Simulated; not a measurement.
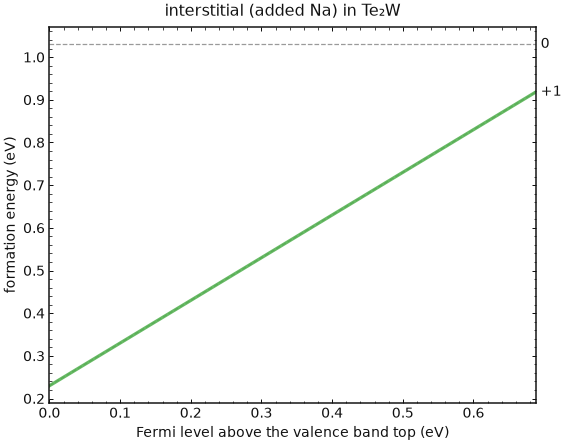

Computed with an electronic-structure code: charge states of a point defect in a periodic supercell, each relaxed, energies over the elements' standard states with the Fermi level at the host's valence band top, point-charge and potential alignment terms added, no band filling term, levels over that top; plane waves with PAW datasets; energies extrapolated to zero smearing. Level: PBE with D3(BJ), allowed.

```
                   setting                                         value
   host atoms in supercell                                            42
               wave cutoff                                        420 eV
                    k mesh                                         2×2×2
               occupations                                      Gaussian
            smearing width                                       0.01 eV
                   k shift                        (0, 0, 0) (mesh steps)
        start displacement                                           0 Å
               defect kind                                  interstitial
           removed element                                          none
             added element                                            Na
              defect place  (0, 0, 0) (fraction of the host cell vector)
                  host gap                                      0.688 eV
static dielectric xx yy zz                         (20.41, 20.41, 11.98)
```

Cell as given: a = 3.500 Å, b = 3.500 Å, c = 13.743 Å, α = 90.00°, β = 90.00°, γ = 120.00°; 6 atoms.

Caption: Formation energy of each charge state against the Fermi level for interstitial (added Na) in Te₂W. The thick line follows the lowest charge state; the axis spans the host's computed gap.

Charge +1 is the lowest at every Fermi level in the gap, so no transition level lies inside it. The lowest state is +1 at the valence band top, +1 at mid-gap and +1 at the conduction band bottom, 0.69 eV higher. With the Fermi level at mid-gap the formation energy is 0.6 eV against the elements' standard states.

Note: charged cell in a neutralising background; coarse k mesh; narrow smearing for a metal; small supercell; starting moments lost; symmetry that the supercell leaves at the site kept.

Wall time of the runs: PBE+D3(BJ) single point (42 atoms), 31 s on 4 threads of Arm Neoverse V2; PBE+D3(BJ) relaxation (2 runs, 43 atoms), 2.3 to 14 min each on 4 threads of Intel Xeon Platinum 8488C (Sapphire Rapids). Launch command: `dft run input.yaml --threads 4 --pin off --max-ram 10240MiB --backend cpu --events-out ev --progress --plain --runs-dir out`. The times give a sense of scale, and aren't a controlled comparison. The machines were shared, and the program was a development build.
